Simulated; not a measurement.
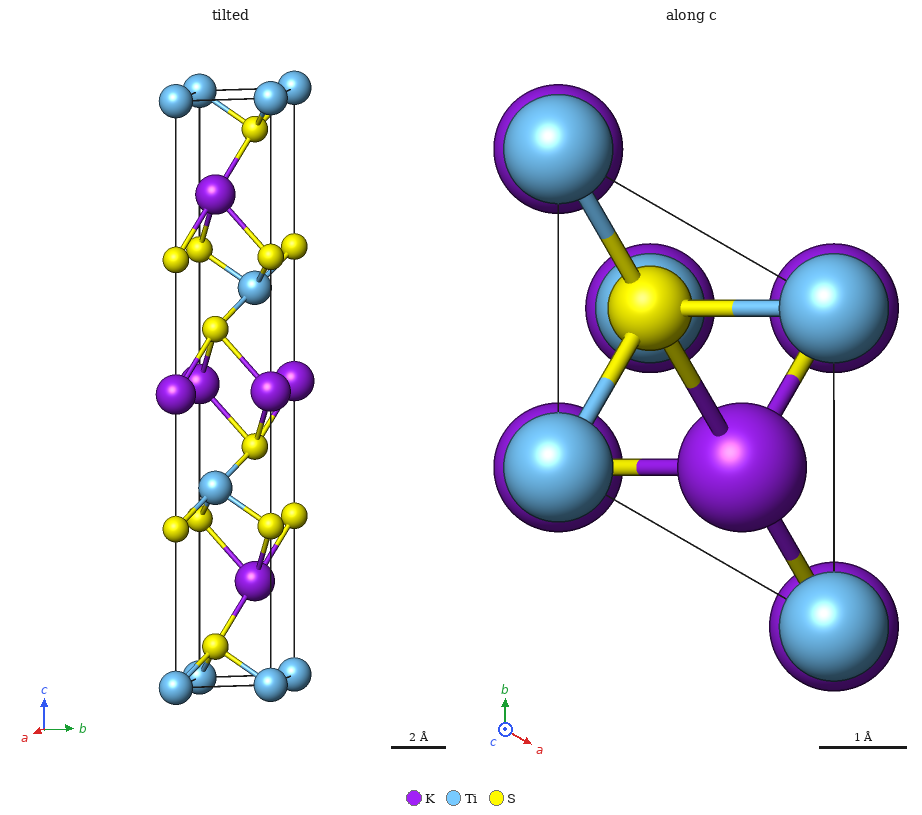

The structure above is drawn in ball-and-stick style and viewed slightly off an axis and along the c axis. Thin lines show the conventional unit cell, with boundary atoms drawn in all their periodic places.

Cell dimensions are a = 3.66 Å, b = 3.66 Å, c = 21.89 Å, α = 90.00°, β = 90.00°, γ = 120.00°.

Bond cut-offs: K–S up to 3.91 Å, S–Ti up to 3.18 Å (cut-off distances).

Determine the stoichiometry.

KTiS2. The cell holds 3 K, 3 Ti, 6 S, counting shared atoms by their share.

Lattice type?

Rhombohedral (trigonal R) lattice; the crystal system is trigonal.

Identify the space group.

R-3m (No. 166), with K on 3b, Ti on 3a and S on 6c.

The model was built from a structure listed in the Materials Project. Earlier steps of the study may have refined or changed the cell and positions. A calculation with the program used it as input.

Time and hardware: the PBE single point behind this (8 atoms in its input) took 4.3 min of wall time on one thread of Arm Neoverse V2, with a peak memory of 1.9 GiB. The host was shared, and the program was a development build.
